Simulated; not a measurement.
System: MgS.

```
Mg S
1.0
     4.08922    0.00000    0.00000
    -2.04461    3.54137    0.00000
     0.00000    0.00000    6.30191
Mg S
2 2
Direct
  0.66667 0.33333 0.49239
  0.33333 0.66667 0.99239
  0.33333 0.66667 0.38261
  0.66667 0.33333 0.88261
```

Space group P6₃mc; a structure from a database of computed crystals, not necessarily the ambient phase; changed on purpose from its base cell (biaxial strain in the a-b plane, c and atoms relaxed: +1.5 %).

Level of theory: DFT PBEsol, scalar-relativistic, plane waves, PAW.

**Predict the valence pseudo-density and electron localisation function between the atoms.**

Mg–S (2.46 Å): ρ at the midpoint is about 0.37 e/Å³; the ELF peaks at about 0.90 in the valence shell of S, 0.9 Å from its nucleus, and falls to about 0.05 next to Mg (a largely ionic contact).

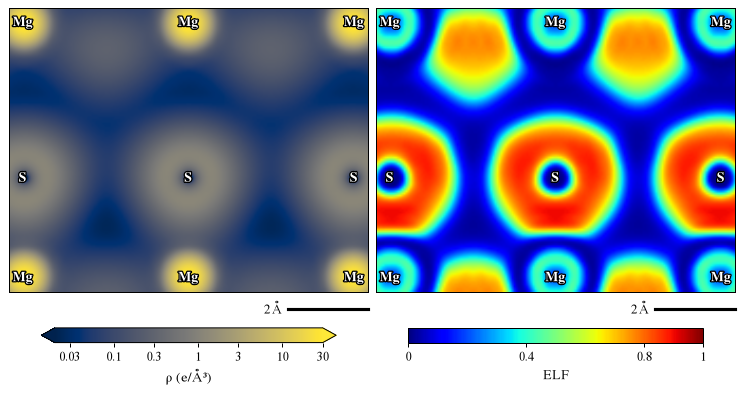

Computed valence pseudo-density and electron localisation function on the (100) plane of the conventional cell, in this order. 

Time and hardware: the PBEsol cell relaxation behind this (4 atoms in its input) needed 16 s on one thread of Arm Neoverse V2, with a peak memory of 0.35 GiB. The host was shared, so the time is rough. The program was a development build.
